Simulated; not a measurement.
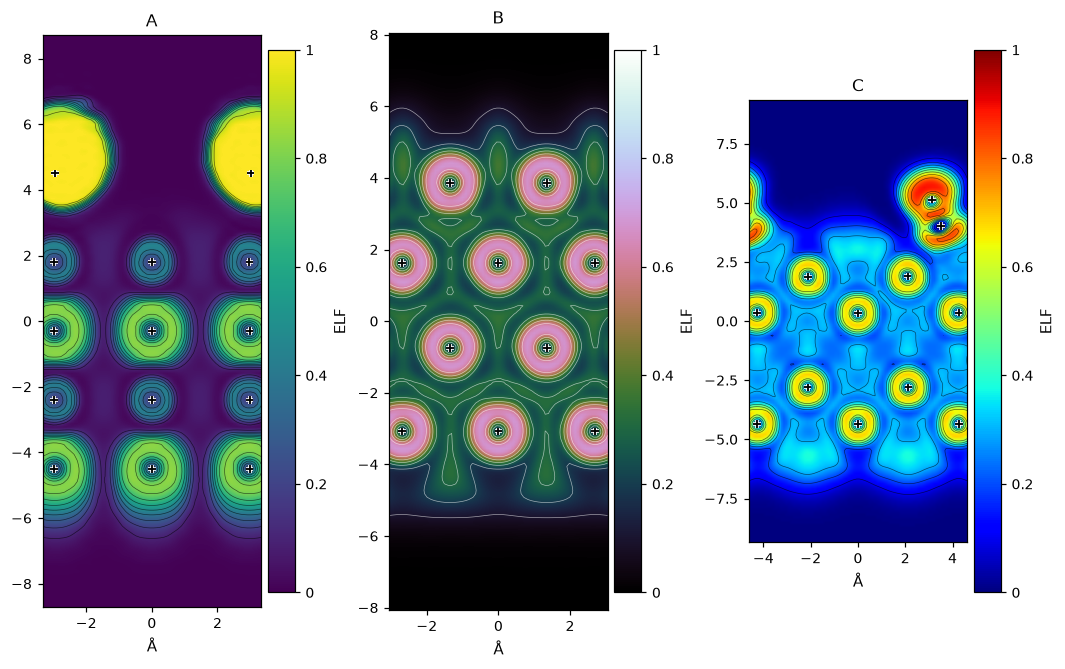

The ELF of 3 systems, each on a plane through atoms (crosses mark nuclei in the plane).

Theory: DFT PBE+D3(BJ), scalar-relativistic, plane waves, PAW.

System 1: Mg4HO4 (slab), the (11̄0) plane of the calculation cell, a cut from vacuum to vacuum. Relaxed with some atoms or directions held in place (force components of up to 0.5 eV/Å remain).

System 2: Ru32CO (slab), the (100) plane of the calculation cell, a cut from vacuum to vacuum. Relaxed with some atoms or directions held in place (force components of up to 0.8 eV/Å remain); computed without spin polarisation.

```
CELL_PARAMETERS angstrom
5.39519 0.00000 0.00000
0.00000 8.53164 0.00000
0.00000 0.00000 27.93729
ATOMIC_POSITIONS crystal
Ru 0.50000 0.37500 0.30425
Ru 0.50000 0.87500 0.30425
Ru 0.00000 0.37500 0.30425
Ru 0.00000 0.87500 0.30425
Ru 0.75000 0.12500 0.33213
Ru 0.75000 0.62500 0.33213
Ru 0.25000 0.12500 0.33213
Ru 0.25000 0.62500 0.33213
Ru 0.75000 0.37500 0.38788
Ru 0.75000 0.87500 0.38788
Ru 0.25000 0.37500 0.38788
Ru 0.25000 0.87500 0.38788
Ru 0.00000 0.12500 0.41575
Ru 0.00000 0.62500 0.41575
Ru 0.50000 0.12500 0.41575
Ru 0.50000 0.62500 0.41575
Ru 0.99898 0.37555 0.47297
Ru 0.00066 0.87434 0.47255
Ru 0.50102 0.37555 0.47297
Ru 0.49934 0.87434 0.47255
Ru 0.25000 0.12440 0.50005
Ru 0.25000 0.62411 0.50110
Ru 0.75000 0.12402 0.50026
Ru 0.75000 0.62520 0.49832
Ru 0.25000 0.37065 0.55593
Ru 0.25000 0.87639 0.55558
Ru 0.75000 0.37645 0.55518
Ru 0.75000 0.87248 0.55561
Ru 0.50281 0.12443 0.57981
Ru 0.49154 0.62695 0.58169
Ru 0.99719 0.12443 0.57981
Ru 0.00846 0.62695 0.58169
C 0.25000 0.53606 0.63212
O 0.25000 0.49122 0.67215
```

System 3: Ru (slab), the (010) plane of the calculation cell, a cut from vacuum to vacuum. Relaxed with some atoms or directions held in place (force components of up to 0.9 eV/Å remain); computed without spin polarisation.

```
Ru
1.0
     5.39519    0.00000    0.00000
     0.00000    8.53164    0.00000
     0.00000    0.00000   24.78729
Ru
32
Direct
  0.50000 0.37500 0.34292
  0.50000 0.87500 0.34292
  0.00000 0.37500 0.34292
  0.00000 0.87500 0.34292
  0.75000 0.12500 0.37433
  0.75000 0.62500 0.37433
  0.25000 0.12500 0.37433
  0.25000 0.62500 0.37433
  0.75000 0.37500 0.43717
  0.75000 0.87500 0.43717
  0.25000 0.37500 0.43717
  0.25000 0.87500 0.43717
  0.00000 0.12500 0.46858
  0.00000 0.62500 0.46858
  0.50000 0.12500 0.46858
  0.50000 0.62500 0.46858
  0.00000 0.37500 0.53298
  0.00000 0.87500 0.53298
  0.50000 0.37500 0.53298
  0.50000 0.87500 0.53298
  0.25000 0.12500 0.56411
  0.25000 0.62500 0.56411
  0.75000 0.12500 0.56411
  0.75000 0.62500 0.56411
  0.25000 0.37500 0.62689
  0.25000 0.87500 0.62689
  0.75000 0.37500 0.62689
  0.75000 0.87500 0.62689
  0.50000 0.12500 0.65421
  0.50000 0.62500 0.65421
  0.00000 0.12500 0.65421
  0.00000 0.62500 0.65421
```

Match each panel to its system.

Panel A is system 1, Mg4HO4: the plane holds O, Mg and H. Mg–O (2.09 Å): the ELF peaks at about 0.85 in the valence shell of O, 0.7 Å from its nucleus, and is about 0.35 at the midpoint: a closed-shell, largely ionic contact. Panel B is system 3, Ru: the plane holds Ru. Ru–Ru (2.61 Å): the ELF is about 0.35 at the midpoint. Panel C is system 2, Ru32CO: the plane holds Ru, C and O. C–O (1.18 Å): the ELF peaks at about 0.85 between the atoms.

Cost: 3 timed runs behind this (PBE+D3(BJ) relaxation; inputs of 18 to 34 atoms) took 81 s to 11 min of wall time each, on 8 threads of Intel Xeon Platinum 8259CL (Skylake/Cascade Lake) or Intel Xeon Platinum 8488C (Sapphire Rapids). Launch command: `dft run input.yaml --threads 8 --pin off --max-ram 22528MiB --backend cpu --events-out ev --progress --plain --runs-dir out`. The hosts were shared, and the program was a development build.
